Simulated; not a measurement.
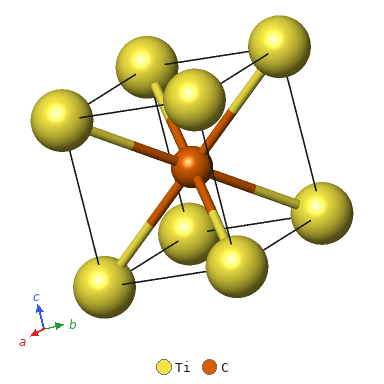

System: TiC, space group Fm-3m (No. 225). The picture shows the cell.

Starting cell:
```xyz
2
Lattice="0.0000 2.1640 2.1640 2.1640 0.0000 2.1640 2.1640 2.1640 0.0000" Properties=species:S:1:pos:R:3 pbc="T T T"
Ti    0.0000    0.0000    0.0000
C     2.1640    2.1640    2.1640
```

Method: deformation of a crystal at fixed volume, lengths along the axis scaled against those across it, fractional coordinates fixed, by plane-wave density functional theory with PAW datasets, free energies less that of the undisturbed cell, pressure positive in compression; scalar-relativistic. Level: r2SCAN, no spin polarisation.

wave cutoff 500 eV; k mesh 20×20×20; occupations Gaussian; smearing width 0.15 eV; k shift (0, 0, 0) (mesh steps); start as given; path tetragonal; axis direction (0, 0, 1) (Cartesian unit vector).

Describe the result: the energy change and pressure against relative axial ratio. The relative axial ratio takes the values 0.650, 0.707, 0.780, 0.850, 0.920, 0.960, 1.000, 1.050, 1.100, 1.200, 1.300, 1.414, 1.500.

The energy change is 2525 meV/atom at relative axial ratio 0.650 and 1252 meV/atom at 1.500; the lowest computed point is at relative axial ratio 1.000 (0 meV/atom). The pressure goes from 78.0 GPa at relative axial ratio 0.650 to 72.8 GPa at 1.500, not monotonically, with a low of 0.0 GPa at 1.000.

```json
{"axial ratio relative to the start": "0.650", "energy change (meV/atom)": "2525", "pressure (GPa)": "78.0"}
{"axial ratio relative to the start": "0.707", "energy change (meV/atom)": "1564", "pressure (GPa)": "56.7"}
{"axial ratio relative to the start": "0.780", "energy change (meV/atom)": "720", "pressure (GPa)": "30.8"}
{"axial ratio relative to the start": "0.850", "energy change (meV/atom)": "275", "pressure (GPa)": "13.3"}
{"axial ratio relative to the start": "0.920", "energy change (meV/atom)": "65", "pressure (GPa)": "3.4"}
{"axial ratio relative to the start": "0.960", "energy change (meV/atom)": "15", "pressure (GPa)": "0.8"}
{"axial ratio relative to the start": "1.000", "energy change (meV/atom)": "0", "pressure (GPa)": "0.0"}
{"axial ratio relative to the start": "1.050", "energy change (meV/atom)": "19", "pressure (GPa)": "1.1"}
{"axial ratio relative to the start": "1.100", "energy change (meV/atom)": "70", "pressure (GPa)": "4.3"}
{"axial ratio relative to the start": "1.200", "energy change (meV/atom)": "248", "pressure (GPa)": "15.6"}
{"axial ratio relative to the start": "1.300", "energy change (meV/atom)": "512", "pressure (GPa)": "31.7"}
{"axial ratio relative to the start": "1.414", "energy change (meV/atom)": "903", "pressure (GPa)": "54.1"}
{"axial ratio relative to the start": "1.500", "energy change (meV/atom)": "1252", "pressure (GPa)": "72.8"}
```

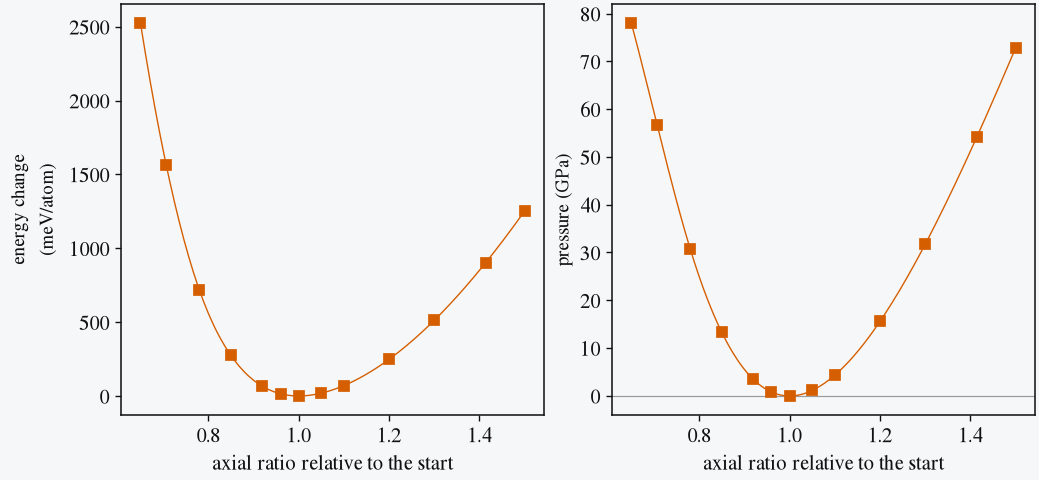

Keep in mind: atoms far too close at some points of the scan; reference crystal is not relaxed.

Timing: 13 of the runs behind this (r2SCAN single point; inputs of 2 atoms) needed 11 to 34 s of wall time each (median 27 s), on one thread of Intel Xeon Platinum 8259CL (Skylake/Cascade Lake). Launch command: `dft run input.yaml --threads 1 --pin off --max-ram 2560MiB --backend cpu --events-out ev --progress --plain --runs-dir out`. The hosts were shared with other jobs. The program was a development build.
